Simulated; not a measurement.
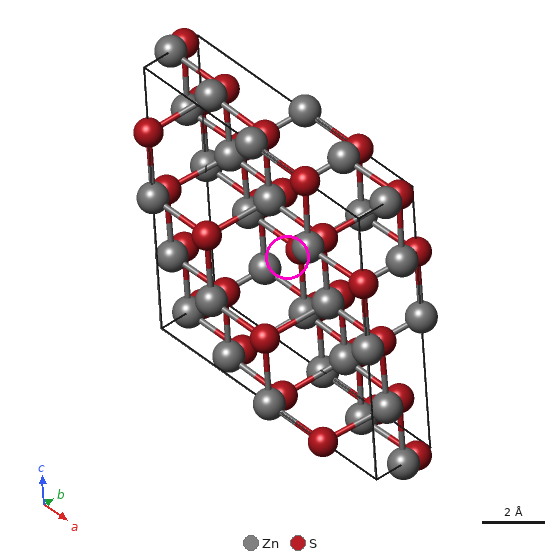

This ball-and-stick model is shown slightly off an axis. One supercell is outlined, and atoms on its boundary appear in each equivalent place. The host is ZnS, in a cell of 32 sites, and the cell carries a charge of -1. A ring marks the defect's site.

> Which defect is modelled here, and what are its neighbours?

A zinc vacancy. Around the empty site lie four S at about 2.3 Å.

The calculation used DFT PBE, scalar-relativistic, plane waves, PAW, with plane waves up to 420 eV, a 2×2×2 grid in reciprocal space, Gaussian smearing of 0.01 eV, collinear spins.

> Does the calculation give a net moment?

Yes, a net moment of 1.0 μB per cell in this solution, though bands are partly filled on the k-mesh, so it needn't be a moment of the defect.

The atoms were relaxed in the host's cell with the program, DFT PBE, scalar-relativistic, plane waves, PAW.

Run time: the PBE relaxation behind this (31 atoms in its input) took 5.4 min of wall time on 4 threads of AMD EPYC (Zen 3), with a peak memory of 2.5 GiB. The machine was shared, and the program was a development build.
